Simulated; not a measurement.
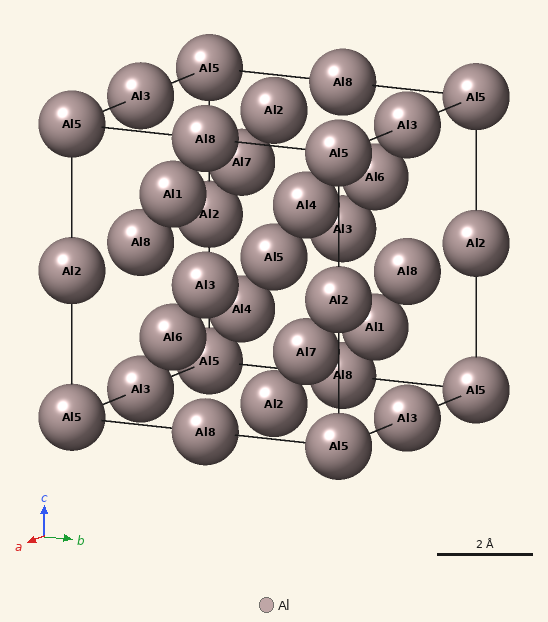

Fig. 1: The structure (spheres-only view of the cell 2 times as large as that of the calculation, set on its symmetry axes, seen at an oblique angle; atoms are numbered from 1 in the order of the input). An atom can appear more than once, as a periodic image.

Al: single-point calculation

Al (I4mm, 8 atoms in the cell), computed with DFT r2SCAN, scalar-relativistic, plane waves, PAW, no spin polarisation.

The structure derives from a Materials Project entry. It belongs to a series of runs on one base structure; here: atom 1 (Al) moved +0.080 A along Cartesian [0 0 1]. Figures and captions count atoms from 1; the log counts them from 0 in places.

Input file
```yaml
crystal:
  lattice:
    - [3.1887371512, 3.1887371512, -3.1887371512]
    - [-3.1887371512, -3.1887371512, -3.1887371512]
    - [-3.1887371512, 3.1887371512, 3.1887371512]
  atoms:
    - { symbol: Al, position: [-0.0125441509, 0.4874558491, 0.0] }
    - { symbol: Al, position: [0.5, 0.5, 0.0] }
    - { symbol: Al, position: [0.0, 0.5, 0.5] }
    - { symbol: Al, position: [0.5, 0.5, 0.5] }
    - { symbol: Al, position: [0.0, 0.0, 0.0] }
    - { symbol: Al, position: [0.5, 0.0, 0.0] }
    - { symbol: Al, position: [0.0, 0.0, 0.5] }
    - { symbol: Al, position: [0.5, 0.0, 0.5] }
basis:
  ecutwfc: 500
kpoints:
  mp_grid: { grid: [14, 14, 14] }
hamiltonian:
  xc: r2scan
scf:
  occupations: { method: gaussian, width: 0.15 }
output:
  forces: true
  stress: true
  eigenvalues: true
  write_density: true
  write_potential: true
  elf: true
  volumetric_format: npy
```

Run on 1 thread of Arm Neoverse V1, 24 GiB of memory available, shared host.

Launched with:
```bash
dft run input.yaml --threads 1 --pin off --max-ram 2560MiB --backend cpu --events-out ev --progress --plain --runs-dir out
```

The program's output
```
Engine: dft, aarch64-unknown-linux-gnu
Pseudopotentials: kind: paw
Pseudopotential: Al, paw, valence charge 3, recommended cutoff 500 eV (meta_gga), Al.paw
Functional definition: r2SCAN
  parameter k0 = 0.174
  parameter k1 = 0.065
  parameter a1 = 4.9479
  exchange = r2scan_x(k0 = k0, k1 = k1, a1 = a1)
  correlation = r2scan_c
Crystal: 8 atoms, lattice volume = 129.693 Å³
Basis set: ecut = 500 eV, 3319 PW (Γ), exchange–correlation on 180×180×180 points (64 copies of the dense FFT grid, shifted against one another)
Bands: 20, of which v1, the nominal top of the filled ones, is band 12 counted from 1 (11 counted from 0)
Symmetry: 8 space group operations
Space group: I4mm (ITA 107), of the structure as read, at distance tolerance 5.1e-5 Å
k-points: 244 of 2744 (time reversal used)
Non-local potential: Al, projectors of the file, l = 0: 2, l = 1: 2, l = 2: 1
PAW form: soft (Blöchl's): semilocal exchange-correlation on the pseudo side does not see the compensation charge
PAW frozen core: Al, regenerated for the run's functional (the file was generated under x = pbe(κ = 0.804, μ = 0.2195149727645171), c = pbe(β = 0.06672455060314922))
PAW one-centre angular grid: Al, 302 points (default); XC on 160 Gauss nodes
Initial density: superposition of atomic densities (neutral atoms: chi_scale 0, normalization atom), corrected by the library's trained network
Initial wavefunctions: pseudopotential atomic-orbital guess
Functional: x = r2scan, c = r2scan; τ floored in thin density (d = 2e-4 eV/Å³)
SCF iter   1: F=—  HF=-4322.332386 eV  |F-HF|=—  |Δ(HF+E_count)|=         —  Δρ=4.08e-3  dr2=2.42e-2  dr2_τ=3.42e-2  ethr=1.77e-3  ⟨swp⟩=7.4  Hψ=29611  notcnv=0  defer=6
preconditioner: auto → Kerker (q_TF=auto, 2.060 Å⁻¹)  [metal: Δε(μ)=0.013 eV  Ē_g=7.211 eV  σ=0.150 eV  W_gap=0.05  n_scr=18 (ndim 8)  ℏωp=16.0 eV  f_vac=0.000  D(μ)=3.12/eV (n_scr^D=18)]
SCF iter   2: F=—  HF=-4322.388462 eV  |F-HF|=—  |Δ(HF+E_count)|=   5.61e-2  Δρ=3.55e-3  dr2=1.83e-2  dr2_τ=4.04e-5  ethr=1.01e-4  ⟨swp⟩=2.0  Hψ=9779  notcnv=0  defer=8
SCF iter   3: F=—  HF=-4322.383559 eV  |F-HF|=—  |Δ(HF+E_count)|=   4.90e-3  Δρ=3.87e-4  dr2=1.55e-4  dr2_τ=1.10e-5  ethr=7.61e-5  ⟨swp⟩=1.0  Hψ=4397  notcnv=0  defer=8
SCF iter   4: F=—  HF=-4322.383648 eV  |F-HF|=—  |Δ(HF+E_count)|=   8.91e-5  Δρ=3.08e-4  dr2=1.39e-4  dr2_τ=1.94e-6  ethr=6.45e-7  ⟨swp⟩=2.0  Hψ=7188  notcnv=0  defer=8
SCF iter   5: F=—  HF=-4322.383577 eV  |F-HF|=—  |Δ(HF+E_count)|=   7.18e-5  Δρ=6.56e-5  dr2=5.24e-6  dr2_τ=1.08e-8  ethr=5.80e-7  ⟨swp⟩=2.0  Hψ=7237  notcnv=0  defer=8
SCF iter   6: F=—  HF=-4322.383584 eV  |F-HF|=—  |Δ(HF+E_count)|=   6.93e-6  Δρ=2.54e-5  dr2=8.10e-7  dr2_τ=1.36e-9  ethr=2.18e-8  ⟨swp⟩=1.0  Hψ=4397  notcnv=0  defer=8
SCF iter   7: F=-4322.383584 eV  HF=-4322.383584 eV  |F-HF|=1.16e-9  |Δ(HF+E_count)|=   6.57e-9  Δρ=5.16e-6  dr2=3.42e-8  dr2_τ=3.95e-11  ethr=4.17e-10  ⟨swp⟩=9.6  Hψ=29563  notcnv=0
SCF 1 converged in 7 iterations: F = -4322.383584 eV  dr2 = 3.42e-8
  greatest PAW one-centre occupation: 0.450 electrons in one spin orbital (limit 2), on the Al atom at site 0 (counted from 0), in its partial waves of l = 0
```

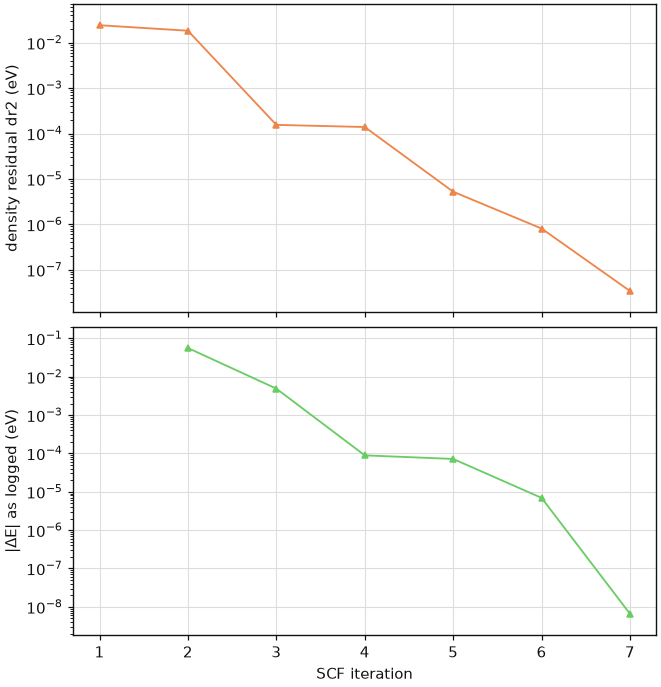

Fig. 2: Convergence of the self-consistent field: density residual dr2 and size of the energy change against the SCF iteration. The residual falls at every step.

```
SCF converged after 7 iterations
Free energy (F): -4322.383584 eV
Harris-Foulkes:  -4322.383584 eV  (|F-HF|=1.16e-9)
Internal energy: -4322.348615 eV  (E = F + TS)
E sigma→0 (E₀):  -4322.366099 eV
Entropy (-TS):   -0.034968 eV (-4.371 meV/atom)
Fermi energy:    8.169470 eV
--- Per-component energies (eV) ---
  E_band       = 82.025820
  E_kinetic    = 185.365405
  E_local      = 84.663124  (includes V_loc(G=0)·N_el)
  E_nonlocal   = 77.793160
  E_hartree    = 0.713435
  E_xc         = -294.192434
  E_vxc        = -250.026184  (∫ρ·V_xc dr)
  E_paw        = -3784.680541  (= ΣΔE_a)
  E_vpaw       = -27.136876  (= ΣTr[D̂ρ^β])
  E_aug_tail   = -0.000006  (compensation charges beyond the density's cutoff)
  E_vtau       = 9.940265  (kinetic-family band-sum trace: ∫τ·v_τ [+ j·A + Jᵃ·Aᵃ] dr)
  E_ewald      = -591.529895
  E_core_change = -0.480864  (= ΣΔE_core)
  E_smearing   = -0.034968  (= −TS)
  E_closure    = -0.000000  (closes the sum)
  Σ components = -4322.383584   (vs F -4322.383584, Δ=0.00e0)
--- Forces (eV/Å), atoms counted from 1 ---
  atom   1  Al    -0.00000000     0.00000000    -0.40218925
  atom   2  Al    -0.12652135    -0.12652135     0.09245783
  atom   3  Al    -0.12652135     0.12652135     0.09245783
  atom   4  Al     0.00000000    -0.00000000     0.01416175
  atom   5  Al     0.12652135     0.12652135     0.09245783
  atom   6  Al    -0.00000000    -0.00000000     0.00403347
  atom   7  Al     0.00000000     0.00000000     0.01416175
  atom   8  Al     0.12652135    -0.12652135     0.09245783
  max |Σ_I F_I| component: 9.66e-7 eV/Å
--- Stress (GPa, compression-positive) ---
        0.021688      -0.000000      -0.000000
       -0.000000       0.021688       0.000000
       -0.000000       0.000000      -0.032203
  P = ⅓ Tr σ = 0.0037 GPa (0.037 kbar)
--- Band table (eV; the first three rows and the last of 244) ---
  k-point 0: bands = ["-3.8145", "3.3565", "3.3743", "3.3743", "3.3812", "3.3834", "3.3834", "4.1459", "4.1468", "4.1478", "4.1524", "4.1524", "4.1735", "10.2074", "10.2074", "10.2125", "11.1089", "11.1093", "14.8697", "16.8183"]
  k-point 1: bands = ["-3.7751", "2.6626", "3.1151", "3.1243", "3.1686", "3.1838", "3.4187", "4.1847", "4.4168", "4.4332", "4.4780", "4.4880", "4.9360", "9.5619", "9.8270", "10.2470", "11.4104", "11.8290", "15.0469", "16.0421"]
  k-point 2: bands = ["-3.6567", "1.7479", "2.7474", "2.7601", "2.8110", "2.8275", "3.5293", "4.2990", "4.9917", "5.0102", "5.0626", "5.0769", "6.0585", "8.6788", "9.1624", "10.3505", "11.8632", "12.9347", "14.9731", "15.0167"]
  k-point 243: bands = ["-0.1100", "0.0053", "0.0053", "0.0058", "0.0061", "0.1202", "6.9378", "6.9378", "6.9893", "6.9927", "7.0430", "7.0430", "9.0659", "9.0701", "13.4561", "13.4561", "13.5816", "13.5816", "13.5932", "13.5938"]
```

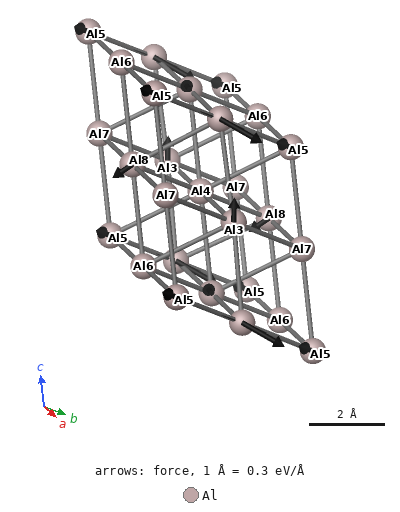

Fig. 3: Forces on the atoms as black arrows (ball-and-stick view of the cell of the calculation, seen slightly off an axis; atoms are numbered from 1 in the order of the input); the smallest are left out. The largest act on Al1 (0.40 eV/Å); Al2, Al3, Al5, Al8 (0.20 eV/Å). The geometry is not a stationary point of this energy.

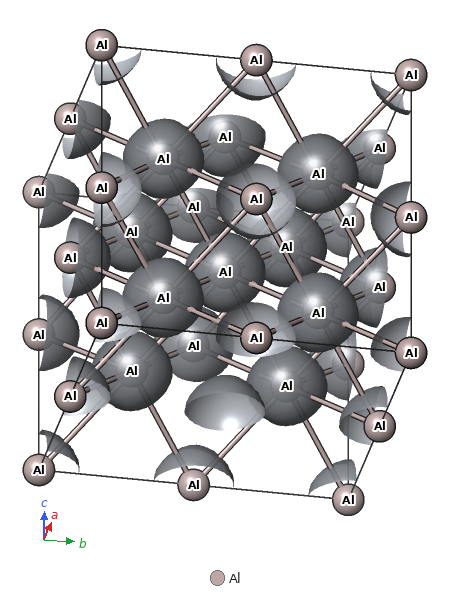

Fig. 4: Isosurface of the electron localisation function at 0.4 (grey), seen at an oblique angle. Only the valence region is drawn (cores and ρ < 0.01 e/Å³ removed). Sticks mark near contacts. The outline is the cell set on symmetry axes. The ELF exceeds this value in one network that runs through the whole crystal, counted in one cell of 16 atoms. Profiles from the grid: Al–Al (2.72 Å): the ELF peaks at about 0.65 between the atoms. Al–Al (2.76 Å): the ELF peaks at about 0.65 between the atoms. The plotted fields are those of the smooth pseudo-waves, so they aren't physical inside the PAW spheres.

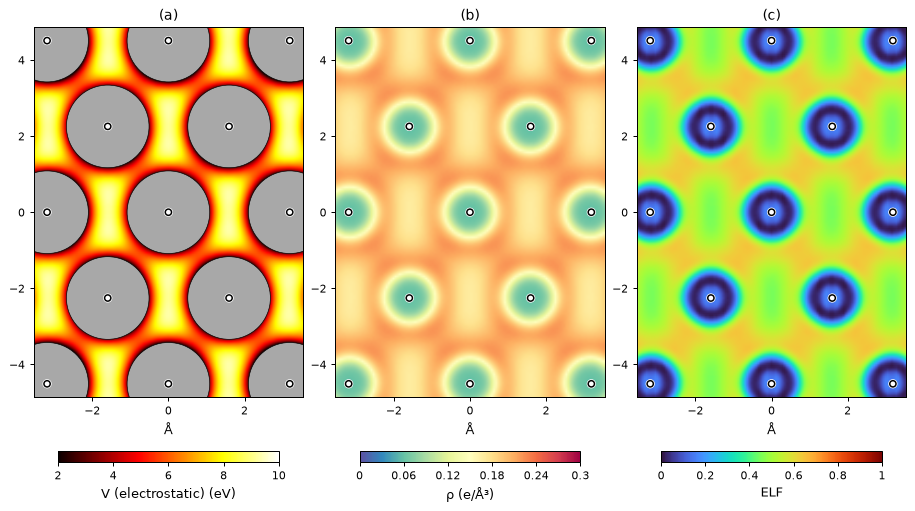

Fig. 5: (a) electrostatic potential energy of an electron; (b) valence electron density; (c) electron localisation function on the (110) plane of the conventional cell. Circles mark the nuclei in the plane (Al). Grey discs, where drawn, cover atomic cores. The section cuts through Al sites. Al–Al (2.76 Å): ρ at the midpoint is about 0.21 e/Å³; the ELF peaks at about 0.65 between the atoms. Away from the nuclei the density in this plane falls to 0.17 e/Å³ at its lowest. Outside the cores the potential energy rises away from the atoms and is highest about 1.7 Å from the nearest atoms; outside the discs it spans about 7 eV, and its zero is arbitrary.

Results in brief

- outcome: converged
- space group (tolerance 0.01 Å): I4mm (107)
- electrons treated: 24
- free energy: −4322.3836 eV
- Fermi energy: 8.169 eV
- gap on the k-point mesh: none (metallic)
- pressure: 0.00 GPa
- largest force (length of the vector): 0.402 eV/Å
- wall time: 2.2 min
- peak memory: 1.1 GiB
